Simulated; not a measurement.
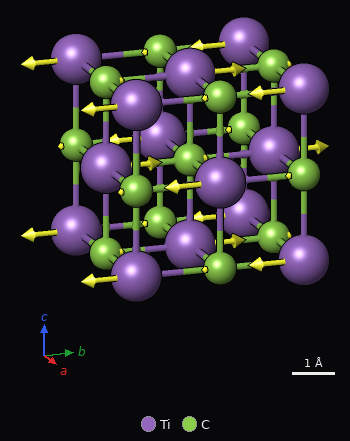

Phonons of a crystal of TiC, at the zone centre of a doubled cell. The levels lie at 285 (×2), 354, 512 (×2), 514, 516 (×2), 588 cm⁻¹. One mode is drawn. The yellow arrows give the relative displacements of the atoms. Style: ball-and-stick. Shown: the conventional cell (2 times the calculation's cell), slightly off an axis. Lengths and directions refer to the drawn axes.

The calculation used DFT PBE, scalar-relativistic, plane waves, PAW. (plane-wave cutoff 420 eV; k-point mesh 20 × 20 × 14; occupations gaussian; smearing width 0.15 eV; no spin polarisation)

**Which of these frequencies is the drawn mode's?**

The level at 285 cm⁻¹. This is a doubly degenerate mode (one member of the set is drawn), the lowest level (the three translations aside). All motion is along b; atoms of one kind move against one another, with no net shift of any sublattice; the kinetic energy is shared as Ti 99 %, C 1 %. It changes sign from one half of the doubled cell to the other: it belongs to the zone boundary, q = (0, 1/2, 1/2) in the reciprocal vectors of the undoubled cell.

The PBE phonon run behind this took 76 s (wall time) on 2 threads of Intel Xeon Platinum 8488C (Sapphire Rapids), with a peak memory of 1.2 GiB. Launch command: `dft run input.yaml --threads 2 --pin off --max-ram 5120MiB --backend cpu --events-out ev --progress --plain --runs-dir out`. The host was shared, and the program was a development build.
